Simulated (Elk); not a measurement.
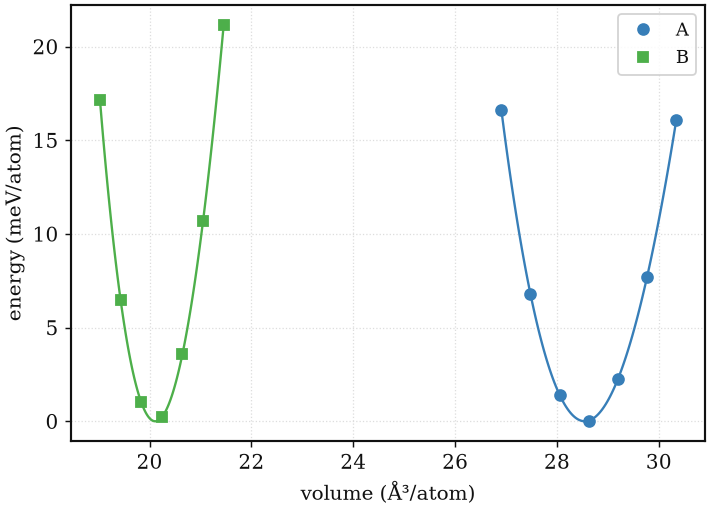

The figure compares two calculations of the energy against volume, each curve from its own zero. The first is for GaSb, space group F-43m (No. 216).

The cell holds 2 atoms.

How it was computed, with Elk 11.2.3 (patched build): all-electron LAPW DFT, no spin polarisation; energies at scaled volumes of the given cell, shape and fractions fixed, counted from the fit's minimum, third-order Birch-Murnaghan fit. Level: PBEsol.

k mesh 8×8×8; occupations Fermi–Dirac; smearing width 0.05 eV; potentials APW+lo converged; program settings rgkmax 10.

In the second, Sb is replaced by P on all its sites, which gives GaP in the same structure.

**Which of A and B is the second calculation, and what did the change do?**

B. The equilibrium volume falls from 28.55 to 20.11 Å³/atom (−30 %) and the bulk modulus rises from 50.9 to 84.9 GPa (+67 %).

V0 and the bulk modulus come from third-order Birch–Murnaghan fits.

Cost: of two timed runs behind this (PBEsol single point; inputs of 2 atoms), the shorter took 6.8 min of wall time and the longer 8.5 min, on 4 threads of AMD EPYC 7R43 (Zen 3) or Intel Xeon Platinum 8488C (Sapphire Rapids). Launch command: `OMP_NUM_THREADS=4 elk`. The hosts were shared with other jobs, which can slow a run.
